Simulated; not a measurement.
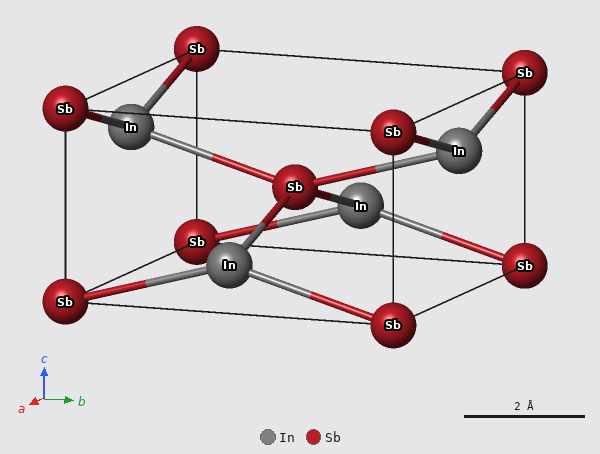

The starting point is a symmetric starting cell of InSb. A ball-and-stick model of the conventional cell (2 times the calculation's cell), seen slightly off an axis. Lengths and directions refer to the drawn axes.

Theory: DFT PBE, scalar-relativistic, plane waves, PAW. (plane-wave cutoff 420 eV; k-point mesh 14 × 14 × 14; occupations gaussian; smearing width 0.1 eV; no spin polarisation)

Change: The cell is strained by −1.0 % along c and +5.0 % across it (volume +9.1 %), the atoms keeping their fractional coordinates. No relaxation follows. The starting cell wasn't computed here and needn't be at equilibrium, so pressure and forces aren't due to the change alone.

Question: What does the calculation give for the changed structure?

Answer: The pressure is −3.2 GPa (not all of it need come from the change, since the unchanged cell can be under pressure at this level too). The principal stresses (compression positive) are −2.4 GPa along c and −3.6 GPa across it. All forces vanish by symmetry. Among the bonded contacts that change: In–Sb 3.056 → 3.196 Å, In–In 3.273 → 3.240 Å. The space group stays I-4m2 (No. 119).

Drawn alike, the variant:

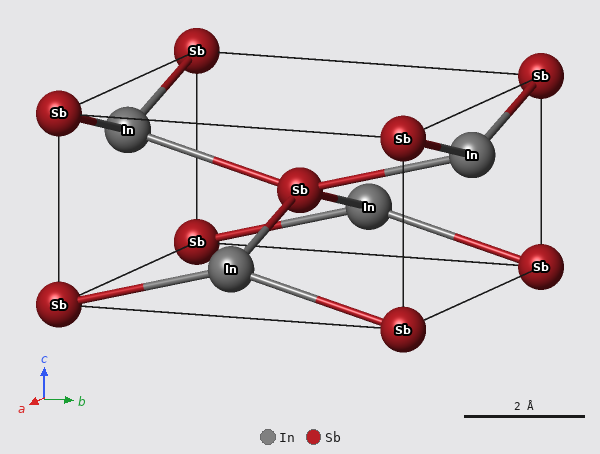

Cost: the PBE single point behind this (2 atoms in its input) took 78 s on one thread (processor not recorded). The command was `dft run input.yaml --threads 1 --pin off --max-ram 1331MiB --backend cpu --events-out ev --progress --plain --runs-dir out`. The program was a development build.
